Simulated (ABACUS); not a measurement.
# Energy of TiMo along an even scaling of the cell

System: TiMo (Cmmm, 2 atoms in the cell).
Method: Kohn-Sham DFT of a periodic cell, PBEsol, PseudoDojo NC SR 0.4.1 PBEsol standard, no spin polarisation (ABACUS 3.10.1).

The 7 runs differ only in the geometry, by an even scaling of the cell at fixed fractional positions. The structure derives from a Materials Project entry.

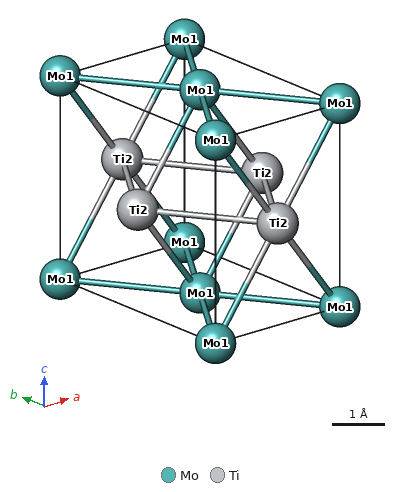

Figure 1. The structure of run 4 (ball-and-stick view of the cell 2 times as large as that of the calculation, set on its symmetry axes, seen at an oblique angle; atoms are numbered from 1 in the order of the input). An atom can appear more than once, as a periodic image.

### Input of run 4
```
INPUT_PARAMETERS
suffix              TiMo
calculation         scf
basis_type          pw
pseudo_dir          ./
symmetry            1
dft_functional      pbesol
ecutwfc             84
pseudo_rcut         7
nspin               1
nbands              17
ks_solver           dav
smearing_method     fd
smearing_sigma      0.00367493
scf_thr             1e-08
scf_nmax            100
mixing_type         broyden
mixing_beta         0.7
cal_force           1
cal_stress          1
kpar                4
```

### File STRU of run 4
```
ATOMIC_SPECIES
Mo 95.9500 Mo.upf
Ti 47.8670 Ti.upf

LATTICE_CONSTANT
1.8897261246

LATTICE_VECTORS
1.5935720000 -2.3604228448 0.0000000000
1.5935720000 2.3604228448 0.0000000000
0.0000000000 0.0000000000 4.2507215034

ATOMIC_POSITIONS
Direct

Mo
0.0
1
0.0000000000 0.0000000000 0.0000000000 1 1 1

Ti
0.0
1
0.5000000000 0.5000000000 0.5000000000 1 1 1
```

### File KPT of run 4
```
K_POINTS
0
Gamma
10 10 6 0 0 0
```

Command:
```bash
OMP_NUM_THREADS=1 mpirun -np 4 abacus > log
```

Lattice vectors (Å) and fractional positions of run 4:
```
   1.593572   -2.360423    0.000000
   1.593572    2.360423    0.000000
   0.000000    0.000000    4.250722
Mo  0.000000  0.000000  0.000000
Ti  0.500000  0.500000  0.500000
```

Run 6 differs from it as follows:
```diff
-1.5935720000 -2.3604228448 0.0000000000
-1.5935720000 2.3604228448 0.0000000000
-0.0000000000 0.0000000000 4.2507215034
+1.6145424575 -2.3914846022 0.0000000000
+1.6145424575 2.3914846022 0.0000000000
+0.0000000000 0.0000000000 4.3066584642
```

### Results, with one run withheld

| run | volume per atom (Å³) | free energy per atom, from the lowest run given (meV) | pressure (GPa) |
| --- | --- | --- | --- |
| 1 | 15.030 | 5.57 | 4.90 |
| 2 | 15.350 | 0.00 | 0.72 |
| 3 | 15.669 | 2.37 | −3.06 |
| 4 | 15.989 | 11.92 | −6.48 |
| 5 | 16.309 | 27.98 | −9.59 |
| 6 | 16.629 | ? | ? |
| 7 | 16.948 | 77.23 | −14.93 |

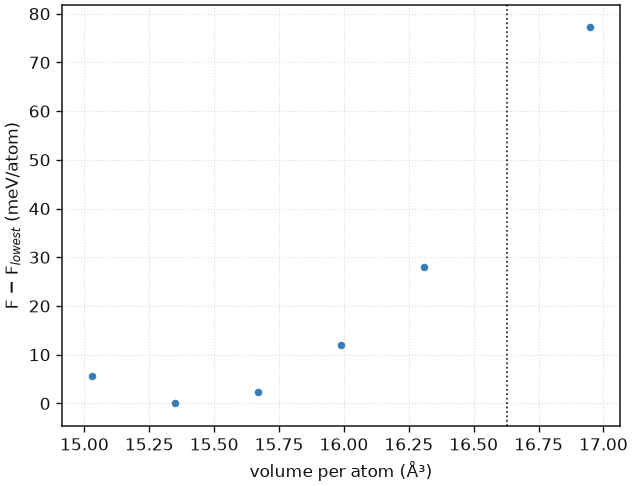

Figure 2. Free energy per atom of the runs given; the dotted line marks run 6.

What should run 6 give?

A cubic polynomial in V^(−2/3) (the Birch–Murnaghan form), fitted to the 6 runs given, misses them by at most 0.01 meV per atom. With x = V^(−2/3) − 0.15840 Å⁻², it reads F = 7.3191 − 4828.5 x + 7.8455e+05 x² − 6.0793e+05 x³ (meV per atom). At run 6 it gives 49.97 meV per atom, and the run itself gives 49.94. The slope of the fit gives a pressure −dF/dV of −12.39 GPa there, and the run prints −12.39 GPa. The fit has its minimum at 15.409 Å³ per atom, where V d²F/dV² gives 188 GPa. Cell shape and fractional positions are held, so this is the stiffness under even scaling; the relaxed bulk modulus wasn't computed.

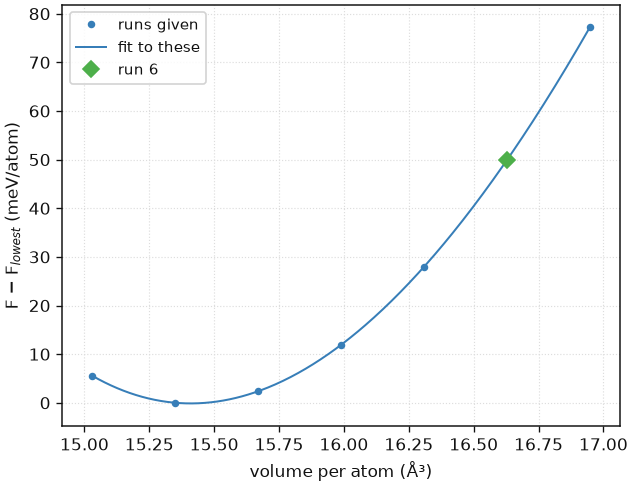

Figure 3. The fit and the withheld run.

### Some lines of the output (run 6)
```
[...]
 E_Fermi        1.2015575860         16.3480296448
 E_Fermi        1.2140783973         16.5183840220
 E_Fermi        1.2046384203         16.3899465462
 E_Fermi        1.2057252758         16.4047339732
 E_Fermi        1.2061997725         16.4111898319
 E_Fermi        1.2062899744         16.4124170921
 E_Fermi        1.2062250566         16.4115338401
 E_Fermi        1.2062368872         16.4116948043
 E_KS(sigma->0) -259.1603848097      -3526.0579292851
 E_Fermi        1.2062417722         16.4117612673
 final etot is -3526.0675002 eV
 EFERMI = 16.411761267 eV
 TOTAL-PRESSURE: -123.940664 KBAR
 !FINAL_ETOT_IS -3526.0675001529853034 eV
```

Run times: 7 timed runs behind this (PBEsol equation of state; inputs of 2 atoms) took 9.7 to 19 s of wall time each (median 12 s), on 4 MPI ranks of Intel Xeon 6975P-C (Granite Rapids). The hosts were shared with other jobs.
